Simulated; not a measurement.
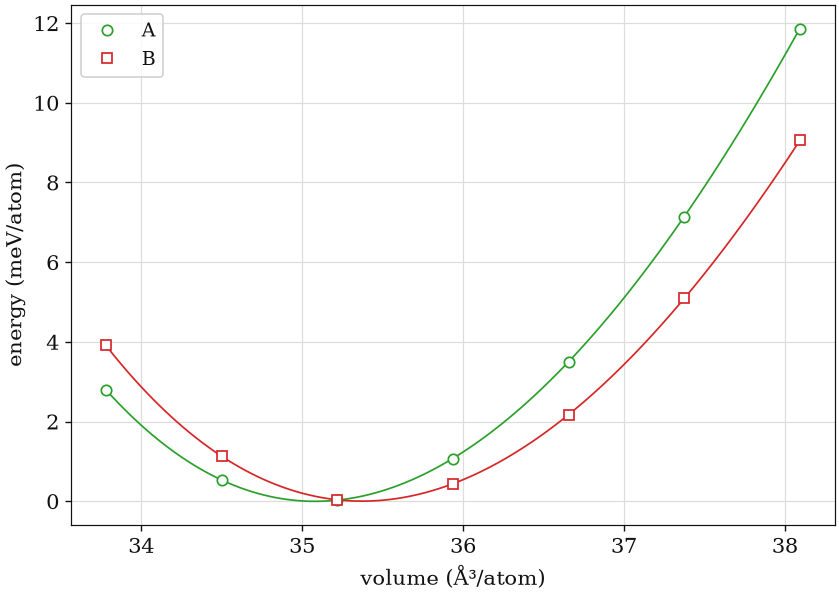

The figure compares two calculations of the energy against volume, each curve from its own zero. The first is for KBr, space group Fm-3m (No. 225).

The cell holds 2 atoms.

Method: plane-wave DFT, no spin polarisation; energies at scaled volumes of the given cell, shape and fractions fixed, counted from the fit's minimum, third-order Birch-Murnaghan fit. Level: PBE with D3(BJ).

```json
{"setting": "k mesh", "value": "7×7×7"}
{"setting": "occupations", "value": "Fermi–Dirac"}
{"setting": "smearing width", "value": "0.05 eV"}
{"setting": "potentials", "value": "built-in PAW"}
{"setting": "wave cutoff", "value": "420 eV"}
{"setting": "density cutoff", "value": "1680 eV"}
```

In the second, the level changes from PBE with D3(BJ) to r2SCAN with D3(BJ). The second calculation uses wave cutoff 500.0 eV.

Which of A and B is the second calculation, and what did the change do?

Answer. A. The equilibrium volume falls from 35.37 to 35.08 Å³/atom (−0.8 %) and the bulk modulus rises from 16.0 to 17.3 GPa (+8.1 %).

V0 and the bulk modulus come from third-order Birch–Murnaghan fits.

Wall times with 2 atoms in the input: PBE+D3(BJ) single point (7 runs), 0.66 to 0.91 s each; r2SCAN+D3(BJ) single point (7 runs), 1.9 to 2.3 s each; PBE+D3(BJ) equation of state, 5.8 s; r2SCAN+D3(BJ) equation of state, 14 s. They ran on 2 threads of Arm Neoverse V1. Each time covers all that its run computed. The hosts were shared, so the times are rough. The program was a development build.
